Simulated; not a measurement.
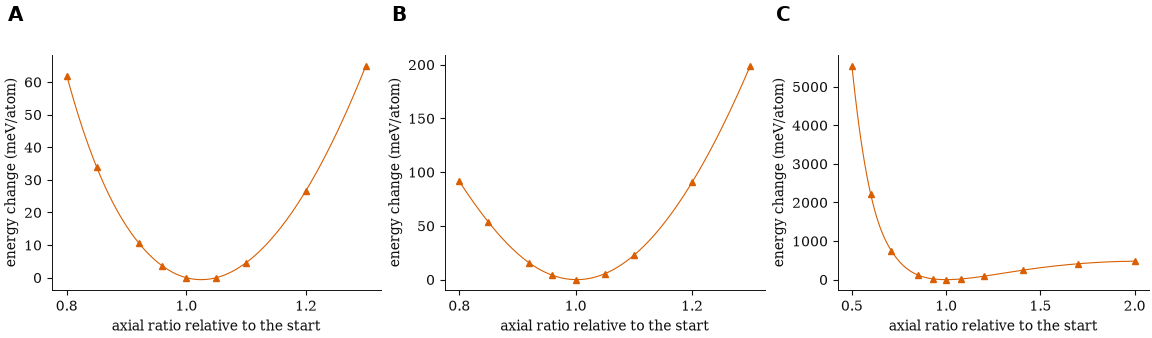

Each panel shows the energy change against relative axial ratio for one of these solids: Al, Im-3m (No. 229), 16.1 Å³/atom, path trigonal; Bi₂Se₃, R-3m (No. 166), 28.4 Å³/atom, path axial; SnO, Pmn2_1 (No. 31), 20.1 Å³/atom, path axial.

How it was computed, with an electronic-structure code: deformation of a crystal at fixed volume, lengths along the axis scaled against those across it, fractional coordinates fixed, by plane-wave density functional theory with PAW datasets, free energies less that of the undisturbed cell, pressure positive in compression; scalar-relativistic. Level: PBEsol, no spin polarisation.

**Match the panels to the solids.**

A is SnO (energy change from 0.00 meV/atom to 64.97 meV/atom); B is Bi₂Se₃ (energy change from 0 meV/atom to 199 meV/atom); C is Al (energy change from 0 meV/atom to 5541 meV/atom).

For Al, limits of the calculation: reference crystal is not relaxed.

For Bi₂Se₃, limits of the calculation: gap closes along the scan on a mesh chosen for the insulator; narrow smearing for a metal; reference crystal is not relaxed; the atomic fractions, and in a volume scan the shape, are frozen while scaling, which makes layered, chain and framework solids too stiff.

For SnO, limits of the calculation: reference crystal is not relaxed; the atomic fractions, and in a volume scan the shape, are frozen while scaling, which makes layered, chain and framework solids too stiff.

Run times: 29 of the runs behind this (PBEsol single point) needed 2.9 to 34 s of wall time each (median 16 s), on one thread of various AMD EPYC, Arm Neoverse and Intel Xeon processors. Launch command: `dft run input.yaml --threads 1 --pin off --max-ram 2560MiB --backend cpu --events-out ev --progress --plain --runs-dir out`. The hosts were shared, and the program was a development build.
